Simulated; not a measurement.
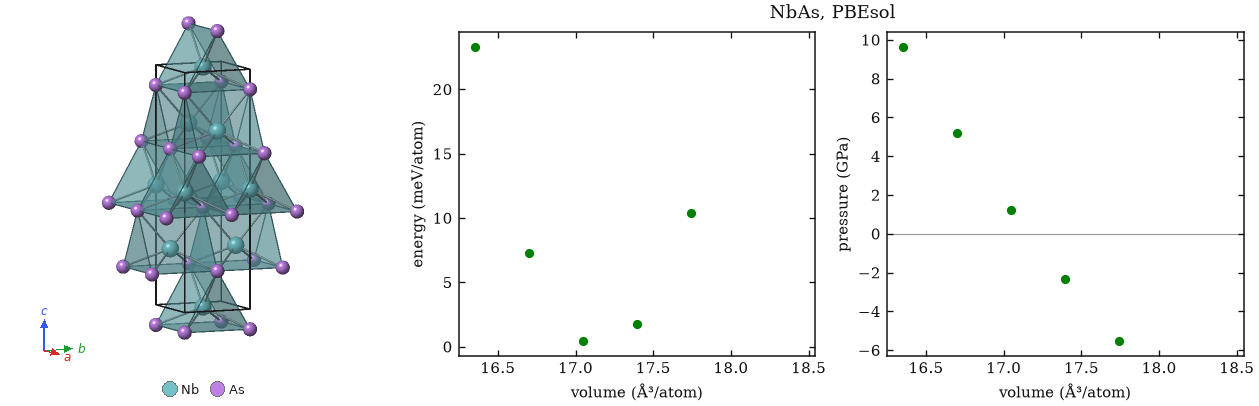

The plot gives the computed energy and pressure against volume for NbAs, space group I4_1md (No. 109). The conventional cell is drawn beside the plot.

Cell as given: a = 6.330 Å, b = 6.330 Å, c = 6.330 Å, α = 148.35°, β = 148.35°, γ = 45.36°; 4 atoms.

Computed with an electronic-structure code: all-electron LAPW DFT, no spin polarisation; energies at scaled volumes of the given cell, shape and fractions fixed, counted from the fit's minimum, third-order Birch-Murnaghan fit. Level: PBEsol.

- k mesh: 11×11×11
- occupations: Fermi–Dirac
- smearing width: 0.05 eV
- potentials: all electron LAPW, scalar relativistic
- program settings: basis error eV/atom 0.001

The points at volume 18.09 Å³/atom and 18.44 Å³/atom are left out of the plot. What values does the calculation give there?

```tsv
volume (Å³/atom)	energy (meV/atom)	pressure (GPa)
18.09	25.55	-8.39
18.44	46.61	-10.95
```

Caveats: the atomic fractions, and in a volume scan the shape, are frozen while scaling, which makes layered, chain and framework solids too stiff.

A run of the PBEsol equation of state behind this (4 atoms in its input) took 7.6 min of wall time on 2 threads of Intel Xeon 6975P-C (Granite Rapids). The host was shared with other jobs. The program was a development build.
